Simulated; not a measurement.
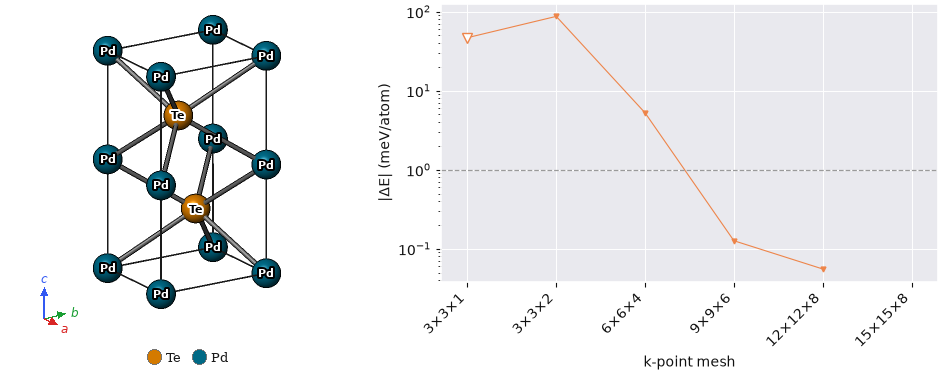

Beside the plot: the structure.

Scan of the k-point mesh.
System: TePd (P6_3/mmc, 4 atoms in the cell).
Method: DFT r2SCAN, scalar-relativistic, plane waves, PAW; cutoff 500 eV, Gaussian smearing of 0.1 eV.
ΔE is the free energy less its value at the densest setting, 15×15×8.
Dashed lines or grey bands mark the tolerance: 1 meV/atom.
On logarithmic panels, open markers lie below the reference value and filled ones above.

Question: What is enough for the free energy to 1 meV/atom?

Answer: The free energy is within 1 meV/atom of the densest setting's value from 9×9×6 on. It is off by 47 meV/atom at 3×3×1, 87 meV/atom at 3×3×2 and 5.2 meV/atom at 6×6×4 (on both sides of it). The system is metallic at this level.

Time and hardware: 6 timed runs behind this (r2SCAN single point; inputs of 4 atoms) needed 3.5 to 54 s of wall time each (median 15 s), on 2 threads (processor not recorded). The program was a development build.
